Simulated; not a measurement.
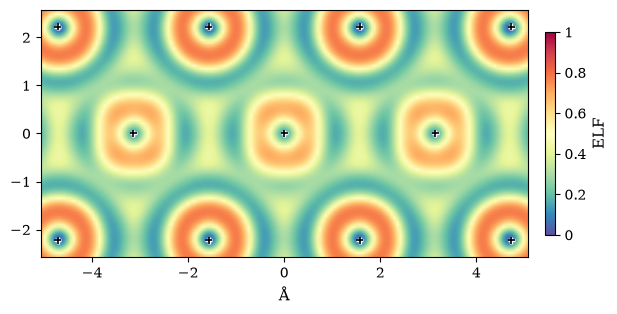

The electron localisation function on a plane through atoms (crosses mark nuclei in the plane).

Level of theory: Kohn-Sham DFT of a periodic cell, r2SCAN with D3(BJ), built-in PAW.

Candidates:
A. NbRu, a = 3.15 Å, b = 3.15 Å, c = 3.15 Å, α = 90.00°, β = 90.00°, γ = 90.00°. Space group Pm-3m.
B. MoS₂, a = 3.16 Å, b = 3.16 Å, c = 6.18 Å, α = 90.00°, β = 90.00°, γ = 120.00°. Space group P-3m1; a structure from a database of computed crystals, not necessarily the ambient phase; not relaxed (largest force 1.2 eV/Å); computed pressure about 8 GPa in this cell.

Which candidate gave the map?

Candidate A: NbRu on the (101) plane of the conventional cell, which holds Ru and Nb. Nb–Ru (2.72 Å): the ELF is about 0.25 at the midpoint (no shared electron pair shows on this line).

Wall time of the runs: r2SCAN+D3(BJ) single point (3 atoms), 3.7 s; r2SCAN+D3(BJ) cell relaxation (2 atoms), 9.3 s. They ran on 2 threads of Arm Neoverse V1. This isn't a like-for-like benchmark. The hosts were shared with other jobs. The program was a development build.
